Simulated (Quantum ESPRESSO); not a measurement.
# Run report: CoO, projected density-of-states run (part 3 of 3)

Continued. System: CoO (Fm-3m, 2 atoms in the cell). Method: Kohn-Sham DFT of a periodic cell, PBEsol, DFT+U, GBRV 1.5 PBEsol, spin-polarised (Quantum ESPRESSO 7.5); cutoff 761.92 eV, 8×8×8 k-mesh, fermi-dirac of 0.05 eV, collinear spins. The structure derives from an entry of the Crystallography Open Database.

Geometry of the input (Å; fractional positions):
```
0.0000  2.1315  2.1315
2.1315  0.0000  2.1315
2.1315  2.1315  0.0000
Co 0.0000  0.0000  0.0000
O  0.5000  0.5000  0.5000
```

### The program's output, continued
```
   -79.8225 -43.3699 -43.3375 -43.3352  -4.6755   6.0617   9.0572   9.3996
    12.3277  12.5441  12.7694  17.5405  17.8043  19.8403  23.4099  26.2216
    27.7350  34.8868  36.9542  38.4236  40.1511

          k =-0.1768-0.3536 0.3536 (   918 PWs)   bands (ev):

   -79.8227 -43.3678 -43.3385 -43.3336  -4.7450   6.2259   9.0064   9.4860
    12.2905  12.5713  12.7124  17.2055  18.0742  19.7143  23.5728  26.2530
    27.9326  36.0143  36.0877  36.7817  41.4915

          k =-0.0884-0.2652 0.2652 (   927 PWs)   bands (ev):

   -79.8238 -43.3559 -43.3369 -43.3310  -5.1469   7.2644   9.2191   9.8548
    11.8913  12.4811  12.5062  16.5523  17.7554  18.9288  24.7895  27.0563
    29.3081  33.9213  35.3575  37.2174  41.9105

          k = 0.0000-0.1768 0.1768 (   915 PWs)   bands (ev):

   -79.8252 -43.3420 -43.3328 -43.3289  -5.5977   8.6749   9.7432  10.3718
    11.5520  12.1170  12.2379  16.0327  17.0341  17.4701  26.7396  28.7490
    31.5622  32.5405  34.2350  36.3872  40.5420

          k = 0.3536 0.0000 0.0000 (   902 PWs)   bands (ev):

   -79.8239 -43.3486 -43.3362 -43.3362  -5.2647   8.0411   9.8580   9.8580
    10.7452  12.6529  12.6529  16.2259  16.2662  19.5257  26.6691  26.7448
    29.6556  29.6556  39.8373  40.1670  42.1729

          k = 0.4419 0.0884-0.0884 (   920 PWs)   bands (ev):

   -79.8227 -43.3583 -43.3399 -43.3388  -4.9195   7.3492   9.2710   9.6858
    11.0802  12.6961  12.7017  16.5679  16.7868  20.3411  24.6638  25.7524
    29.2241  30.6132  40.2291  41.0291  42.2397

          k =-0.1768-0.5303 0.5303 (   920 PWs)   bands (ev):

   -79.8219 -43.3646 -43.3453 -43.3391  -4.6202   6.8270   8.5785   9.5320
    11.7109  12.5760  12.7243  17.1186  17.2095  21.0908  23.2909  24.9291
    28.6903  32.1310  38.9999  40.9352  41.4474

          k =-0.0884-0.4419 0.4419 (   931 PWs)   bands (ev):

   -79.8218 -43.3637 -43.3497 -43.3370  -4.5655   6.7493   8.1667   9.5086
    12.2873  12.3216  12.7610  16.8957  17.8271  21.5460  23.0195  24.3605
    28.4643  33.9025  36.3985  39.6240  42.2253

          k = 0.0000-0.3536 0.3536 (   919 PWs)   bands (ev):

   -79.8226 -43.3597 -43.3465 -43.3336  -4.7939   6.9732   8.3586   9.6477
    12.0302  12.5997  12.7405  16.5426  18.0713  20.4923  24.2927  24.5510
    28.7567  34.4135  36.1794  38.0370  41.6211

          k = 0.5303-0.0000 0.0000 (   922 PWs)   bands (ev):

   -79.8218 -43.3630 -43.3421 -43.3421  -4.7337   7.2640   9.7279   9.7279
    10.3465  12.7014  12.7014  16.4009  16.7148  20.4029  24.0380  25.9688
    29.5693  29.5693  41.7309  41.7580  45.2067

          k =-0.0884-0.6187 0.6187 (   935 PWs)   bands (ev):

   -79.8212 -43.3660 -43.3464 -43.3430  -4.5499   7.1808   8.9240   9.6777
    10.9014  12.6022  12.6601  16.6796  16.8740  20.5972  23.6880  25.1704
    29.4682  30.2823  40.8156  41.6658  43.9801

          k = 0.0000-0.5303 0.5303 (   929 PWs)   bands (ev):

   -79.8212 -43.3620 -43.3539 -43.3409  -4.4825   7.4335   7.7999   9.5815
    11.6379  12.4534  12.7135  16.8783  17.2466  21.6149  23.6678  23.7032
    29.0686  31.6154  38.1316  42.0905  42.4984

          k =-0.7071 0.0000 0.0000 (   934 PWs)   bands (ev):

   -79.8209 -43.3689 -43.3446 -43.3446  -4.5154   7.1160   9.7428   9.7428
    10.1865  12.6103  12.6103  16.4745  16.7889  20.1087  23.6967  25.7340
    29.7321  29.7321  41.2742  43.4236  44.7273

          k = 0.3536 0.1768 0.0000 (   928 PWs)   bands (ev):

   -79.8235 -43.3539 -43.3392 -43.3334  -5.1172   7.5493   9.1223   9.8332
    11.4805  12.5792  12.6569  16.3259  17.2191  19.6335  25.4492  25.9890
    29.4402  31.7670  38.1765  38.3861  41.9030

          k =-0.2652-0.4419 0.6187 (   926 PWs)   bands (ev):

   -79.8224 -43.3626 -43.3439 -43.3360  -4.7429   6.8200   8.6484   9.5257
    11.9066  12.6122  12.7219  16.7532  17.7070  20.6841  23.7550  25.1460
    28.4139  33.3619  37.3001  39.3386  42.1647

          k =-0.1768-0.3536 0.5303 (   938 PWs)   bands (ev):

   -79.8219 -43.3664 -43.3452 -43.3375  -4.5772   6.4964   8.5255   9.3876
    12.3245  12.3705  12.7384  17.1055  17.7084  21.1663  23.0511  25.0056
    27.9346  34.7452  35.8845  40.1385  41.5631

          k =-0.1768-0.5303 0.7071 (   932 PWs)   bands (ev):

   -79.8218 -43.3625 -43.3456 -43.3409  -4.6619   7.1832   8.7957   9.4649
    11.3347  12.6377  12.7031  16.5893  17.1698  20.9418  23.8639  24.9340
    28.7026  31.4156  39.0656  42.4201  43.2778

          k =-0.0884-0.4419 0.6187 (   922 PWs)   bands (ev):

   -79.8213 -43.3619 -43.3518 -43.3419  -4.4990   7.2533   8.1178   9.2623
    11.8759  12.4568  12.6761  16.8236  17.2930  21.9514  23.3061  24.2324
    27.8946  32.9602  36.9100  42.6697  43.5259

          k = 0.0000-0.3536 0.5303 (   928 PWs)   bands (ev):

   -79.8216 -43.3597 -43.3538 -43.3394  -4.5346   7.1874   7.9286   9.3498
    12.1633  12.3527  12.7245  16.7500  17.6033  22.2576  23.1336  23.9325
    27.9555  34.8179  34.8204  41.7851  42.9862

          k =-0.7071 0.1768-0.0000 (   922 PWs)   bands (ev):

   -79.8210 -43.3654 -43.3482 -43.3446  -4.4833   7.2791   8.7033   9.2582
    11.3024  12.5713  12.6108  16.6744  17.0071  21.0005  23.6758  24.8214
    28.4324  31.4473  39.1368  42.0382  44.7095

          k =-0.7071 0.3536 0.0000 (   932 PWs)   bands (ev):

   -79.8211 -43.3568 -43.3568 -43.3447  -4.4495   7.7981   7.7981   8.8375
    12.2309  12.2309  12.6112  16.7341  17.2148  22.4538  23.9011  23.9011
    26.7000  34.8604  34.8604  43.0892  43.8585

     the Fermi energy is    12.6092 ev

!    total energy              =    -330.22600351 Ry
     estimated scf accuracy    <          3.4E-11 Ry
     smearing contrib. (-TS)   =      -0.00298391 Ry
     internal energy E=F+TS    =    -330.22301960 Ry

     The total energy is F=E-TS. E is the sum of the following terms:
     one-electron contribution =    -182.85430531 Ry
     hartree contribution      =     104.58877004 Ry
     xc contribution           =     -39.57773026 Ry
     ewald contribution        =    -212.56286172 Ry
     Hubbard energy            =       0.18310766 Ry

     total magnetization       =     2.90 Bohr mag/cell
     absolute magnetization    =     2.93 Bohr mag/cell

     convergence has been achieved in  17 iterations

     Forces acting on atoms (cartesian axes, Ry/au):

     atom    1 type  1   force =     0.00000000    0.00000000   -0.00000000
     atom    2 type  2   force =    -0.00000000   -0.00000000    0.00000000

     Total force =     0.000000     Total SCF correction =     0.000000

     Computing stress (Cartesian axis) and pressure

          total   stress  (Ry/bohr**3)                   (kbar)     P=      -45.39
  -0.00030858  -0.00000000  -0.00000000          -45.39       -0.00       -0.00
  -0.00000000  -0.00030858  -0.00000000           -0.00      -45.39       -0.00
  -0.00000000  -0.00000000  -0.00030858           -0.00       -0.00      -45.39

=------------------------------------------------------------------------------=
   JOB DONE.
=------------------------------------------------------------------------------=
```

### File projwfc.out
```
This program is part of the open-source Quantum ESPRESSO suite
     for quantum simulation of materials; please cite
         "P. Giannozzi et al., J. Phys.:Condens. Matter 21 395502 (2009);
         "P. Giannozzi et al., J. Phys.:Condens. Matter 29 465901 (2017);
         "P. Giannozzi et al., J. Chem. Phys. 152 154105 (2020);
          URL
     in publications or presentations arising from this work. More details at

     ./tmp/pwscf.save/

     IMPORTANT: XC functional enforced from input :
     Exchange-correlation= PBESOL
                           (   1   4  10   8   0   0   0)
     Any further DFT definition will be discarded
     Please, verify this is what you really want

     G-vector sticks info
     --------------------
     sticks:   dense  smooth     PW     G-vecs:    dense   smooth      PW
     Sum        1003     499    163                20875     7391    1363

     Using Slab Decomposition

     Check: negative core charge=   -0.000025

     Optimized tetrahedron method (read from file)
     [opt_tetra]  Optimized tetrahedron method is used.

     Calling projwave ....
     Subspace diagonalization in iterative solution of the eigenvalue problem:
     a serial algorithm will be used

  Problem Sizes
  natomwfc =           17
  nbnd     =           21
  nkstot   =          144
  npwx     =          944
  nkb      =           31

     Atomic states used for projection
     (read from pseudopotential files):

     state #   1: atom   1 (Co ), wfc  1 (l=0 m= 1)
     state #   2: atom   1 (Co ), wfc  2 (l=1 m= 1)
     state #   3: atom   1 (Co ), wfc  2 (l=1 m= 2)
     state #   4: atom   1 (Co ), wfc  2 (l=1 m= 3)
     state #   5: atom   1 (Co ), wfc  3 (l=2 m= 1)
     state #   6: atom   1 (Co ), wfc  3 (l=2 m= 2)
     state #   7: atom   1 (Co ), wfc  3 (l=2 m= 3)
     state #   8: atom   1 (Co ), wfc  3 (l=2 m= 4)
     state #   9: atom   1 (Co ), wfc  3 (l=2 m= 5)
     state #  10: atom   1 (Co ), wfc  4 (l=0 m= 1)
     state #  11: atom   1 (Co ), wfc  5 (l=1 m= 1)
     state #  12: atom   1 (Co ), wfc  5 (l=1 m= 2)
     state #  13: atom   1 (Co ), wfc  5 (l=1 m= 3)
     state #  14: atom   2 (O  ), wfc  1 (l=0 m= 1)
     state #  15: atom   2 (O  ), wfc  2 (l=1 m= 1)
     state #  16: atom   2 (O  ), wfc  2 (l=1 m= 2)
     state #  17: atom   2 (O  ), wfc  2 (l=1 m= 3)

[... projections at each k point ...]
Lowdin Charges:

     Atom #   1: total charge =  16.5763, s =  2.3524, p =  6.9597, d =  7.2642,
                 spin up      =   9.6456, s =  1.1874,
                 spin up      =   9.6456, p =  3.4831, pz=  1.1610, px=  1.1610, py=  1.1610,
                 spin up      =   9.6456, d =  4.9751, dz2=  0.9946, dxz=  0.9953, dyz=  0.9953, dx2-y2=  0.9946, dxy=  0.9953,
                 spin down    =   6.9307, s =  1.1650,
                 spin down    =   6.9307, p =  3.4766, pz=  1.1589, px=  1.1589, py=  1.1589,
                 spin down    =   6.9307, d =  2.2891, dz2=  0.0986, dxz=  0.6973, dyz=  0.6973, dx2-y2=  0.0986, dxy=  0.6973,
                 polarization =   2.7149, s =  0.0224, p =  0.0065, d =  2.6860,
     Atom #   2: total charge =   6.3863, s =  1.6164, p =  4.7700, d =  0.0000,
                 spin up      =   3.3268, s =  0.8251,
                 spin up      =   3.3268, p =  2.5018, pz=  0.8339, px=  0.8339, py=  0.8339,
                 spin up      =   3.3268, d =  0.0000, dz2=  0.0000, dxz=  0.0000, dyz=  0.0000, dx2-y2=  0.0000, dxy=  0.0000,
                 spin down    =   3.0595, s =  0.7913,
                 spin down    =   3.0595, p =  2.2682, pz=  0.7561, px=  0.7561, py=  0.7561,
                 spin down    =   3.0595, d =  0.0000, dz2=  0.0000, dxz=  0.0000, dyz=  0.0000, dx2-y2=  0.0000, dxy=  0.0000,
                 polarization =   0.2673, s =  0.0337, p =  0.2335, d =  0.0000,
     Spilling Parameter:   0.0016

=------------------------------------------------------------------------------=
   JOB DONE.
=------------------------------------------------------------------------------=
```

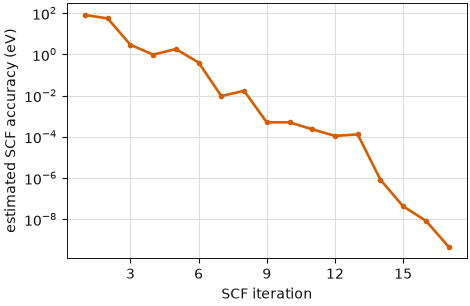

**Figure 1.** Convergence of the self-consistent field: estimated SCF accuracy against the iteration. The field takes 17 iterations in all.

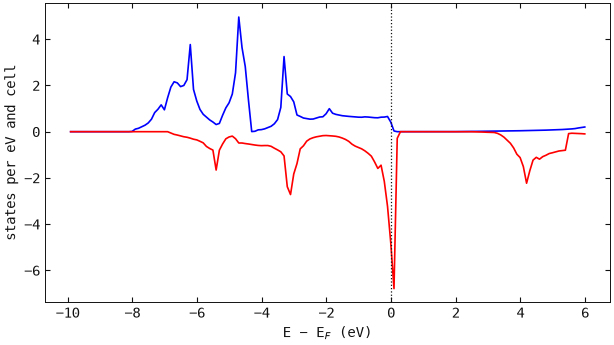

**Figure 2.** Density of states from the levels on the mesh of the run, whose fine structure reflects that mesh, with energies from the Fermi level of the run (spin down drawn downwards). At the top of the window the curve may fall because the computed bands end.

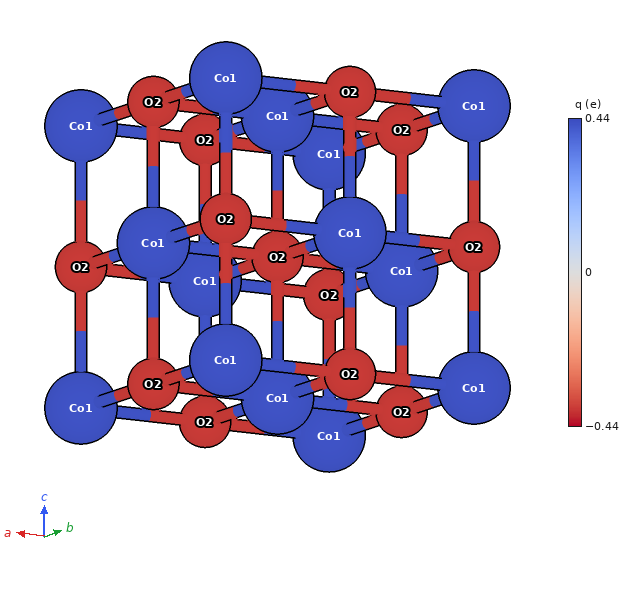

**Figure 3.** Löwdin charges, as the colour of each atom (ball-and-stick view of the cell 4 times as large as that of the calculation, set on its symmetry axes, seen at an oblique angle; atoms are numbered from 1 in the order of the input). By element: Co +0.42 and O −0.39 e.

Time and hardware: the Quantum ESPRESSO run behind this (2 atoms in its input) took 36 s on 2 MPI ranks of Arm Neoverse V2. The host was shared, so the time is rough.
